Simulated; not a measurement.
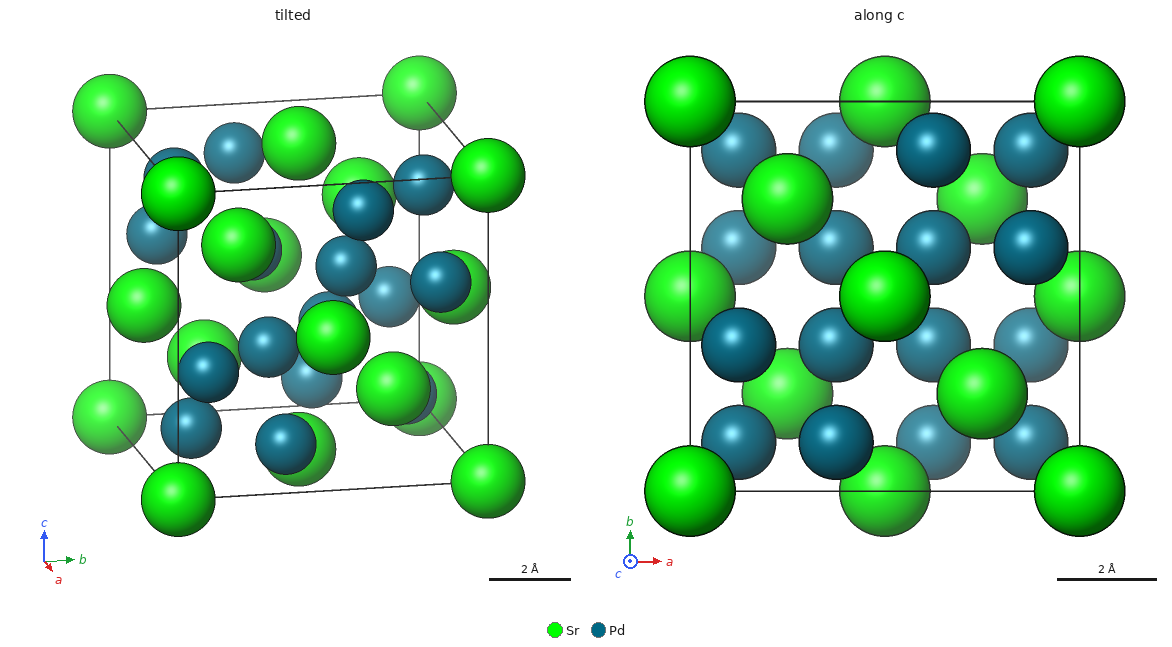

Spheres-only drawing of the structure, looking slightly off an axis and along the c axis. The box is the conventional unit cell; atoms on or close to its faces, edges and corners are drawn wherever they repeat.

SrPd2, cubic Laves phase (C15, MgCu₂ type), space group Fd-3m (No. 227), a = 7.931 Å, b = 7.931 Å, c = 7.931 Å, α = 90.00°, β = 90.00°, γ = 90.00°. The structure was taken from a structure as deposited in the Crystallography Open Database. Earlier steps of the study may have refined or changed the cell and positions. It went into a calculation with the program.

This one geometry was computed with an electronic-structure code (DFT, plane waves, PAW) at four levels of theory: r2SCAN, PBE with spin-orbit coupling, PBE and PBEsol.

### Which level gives the highest pressure at this volume, and what does that say about its equilibrium volume?

Highest: PBE with spin-orbit coupling (0.0 GPa) and PBE (0.0 GPa), which points to the largest equilibrium volume. Lowest, with the smallest volume: PBEsol (-4.9 GPa). Levels within 0.5 GPa of each other can't be told apart.

### How does the band gap change with the level of theory?

All levels give a metal.

### Collect the results in a table.

| level | cutoff (eV) | k-mesh of the run's cell | gap (eV) | pressure (GPa) |
| --- | --- | --- | --- | --- |
| r2SCAN | 500 | 8×8×8 | metal | -2.4 |
| PBE with spin-orbit coupling | 420 | 8×8×8 | metal | 0.0 |
| PBE | 420 | 8×8×8 | metal | 0.0 |
| PBEsol | 420 | 8×8×8 | metal | -4.9 |

Gaps are taken on the k-mesh, the band path or extra points of each run.

Wall times with 6 atoms in the input: PBEsol single point, 78 s; PBE single point, 79 s; r2SCAN single point, 2.3 min; PBE single point with spin-orbit coupling, 5.8 min. They ran on one thread of Arm Neoverse V1. Launch command: `dft run input.yaml --threads 1 --pin off --max-ram 2560MiB --backend cpu --events-out ev --progress --plain --runs-dir out`. The times give a sense of scale, and aren't a controlled comparison. The hosts were shared, and the program was a development build.
